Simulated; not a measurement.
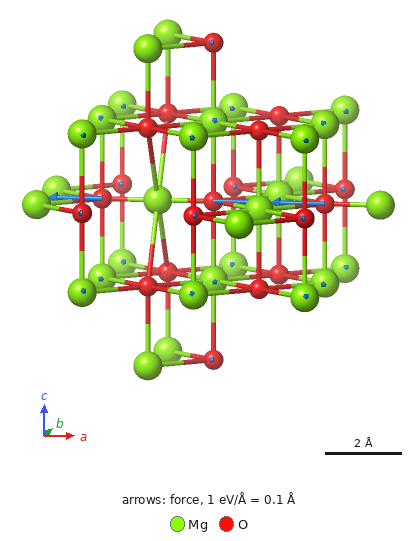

Starting geometry of a defect cell of composition Mg7O8 (started half-way along a vacancy jump, in the symmetry of that start) with the computed forces as blue arrows. The picture is a ball-and-stick view of the atoms within 5.0 Å of the atom that moves most (axes of the conventional cell (2 times the calculation's cell)), seen slightly off an axis. Lengths and directions refer to the drawn axes.

These are results of an electronic-structure code, DFT PBE, scalar-relativistic, plane waves, PAW, not measurements.

Input file:
```yaml
crystal:
  lattice:
    - [0.0, 4.2538458108, -4.2538458108]
    - [4.2538458108, 4.2538458108, 0.0]
    - [4.2538458108, 0.0, -4.2538458108]
  atoms:
    - { symbol: Mg, position: [0.0, 0.25, 0.5] }
    - { symbol: Mg, position: [0.5, 0.0, 0.5] }
    - { symbol: Mg, position: [0.5, 0.5, 0.5] }
    - { symbol: Mg, position: [0.0, 0.0, 1.0] }
    - { symbol: Mg, position: [0.0, 0.5, 1.0] }
    - { symbol: Mg, position: [0.5, 0.0, 1.0] }
    - { symbol: Mg, position: [0.5, 0.5, 1.0] }
    - { symbol: O, position: [0.25, 0.75, 0.25] }
    - { symbol: O, position: [0.25, 0.25, 0.25] }
    - { symbol: O, position: [0.75, 0.75, 0.25] }
    - { symbol: O, position: [0.75, 0.25, 0.25] }
    - { symbol: O, position: [0.25, 0.75, 0.75] }
    - { symbol: O, position: [0.25, 0.25, 0.75] }
    - { symbol: O, position: [0.75, 0.75, 0.75] }
    - { symbol: O, position: [0.75, 0.25, 0.75] }
basis:
  ecutwfc: 420
kpoints:
  mp_grid: { grid: [4, 4, 4] }
hamiltonian:
  xc: pbe
scf:
  occupations: { method: gaussian, width: 0.05 }
output:
  forces: true
  stress: true
  eigenvalues: true
  write_density: true
  write_potential: true
  elf: true
  volumetric_format: npy
relax:
  adjacent_minimum: "off"
  f_tol: 0.02
  max_steps: 60
  escape_saddle: false
```

Launched with:
```bash
dft run input.yaml --threads 4 --pin off --max-ram 9216MiB --backend cpu --events-out ev --progress --plain --runs-dir out
```

What follows when this structure is relaxed?

It isn't relaxed: the largest force vector, on O atoms, is 14.74 eV/Å. The final displacements follow the starting forces only in part (cosine between the two patterns 0.74). After 4 accepted moves (5 points after the start) the energy has fallen by 4.322 eV per cell of the calculation. The largest force component goes from 10 to 0.017 eV/Å. 1 step only repeated the SCF at the same geometry. The largest moves, 0.29 Å, are those of O9 and O15. O15 goes along +a. Largest moves by element: O 0.29 Å, Mg 0.17 Å. The cell doesn't change. Among the contacts that change: Mg1–O15 1.504 → 1.790 Å, Mg2–Mg4 3.008 → 2.807 Å, Mg6–O15 2.127 → 1.939 Å, Mg1–Mg2 2.605 → 2.776 Å. Bond angles that change, for instance: Mg2–O14–Mg5 180.0° → 163.5°, Mg6–O15–Mg7 90.0° → 102.1°, O9–Mg6–O15 90.0° → 77.9°.

Limits of the set-up: the periodic images lie only 6.0 Å apart, so the values are limited by the cell's size.

The PBE relaxation behind this (15 atoms in its input) took 21 s on 4 threads of Arm Neoverse V2, with a peak memory of 0.64 GiB. The host was shared with other jobs. The program was a development build.
